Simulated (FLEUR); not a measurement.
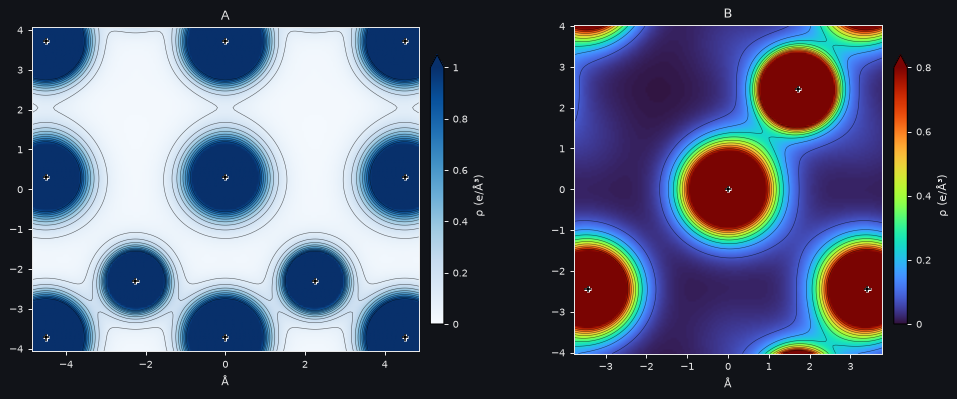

The electron density of 2 systems, each on a plane through atoms (crosses mark nuclei in the plane).

Method: Kohn-Sham DFT of a periodic cell, LDA, all-electron in FLEUR MaX-R8.1 (later development tree).

System 1: CdI₂, the (110) plane of the conventional cell. Space group P-3m1.

```
CELL_PARAMETERS angstrom
4.24400 0.00000 0.00000
-2.12200 3.67541 0.00000
0.00000 0.00000 6.85900
ATOMIC_POSITIONS crystal
I 0.66667 0.33333 0.75080
I 0.33333 0.66667 0.24920
Cd 0.00000 0.00000 0.00000
```

System 2: BaBrF, the (010) plane of the conventional cell. Space group P4/nmm.

> Which map belongs to which system?

Panel A is system 2, BaBrF: the plane holds Ba, Br and F. Ba–F (2.67 Å): ρ at the midpoint is about 0.25 e/Å³, with its minimum of 0.21 e/Å³ about 1.5 Å from Ba. Panel B is system 1, CdI₂: the plane holds I and Cd. Cd–I (2.99 Å): ρ is about 0.26 e/Å³ halfway.

Run times: of two timed runs behind this (LDA band structure; inputs of 3 to 6 atoms), the shorter took 45 s of wall time and the longer 3.3 min, on 4 MPI ranks of Arm Neoverse V2. The hosts were shared, so the times are rough.
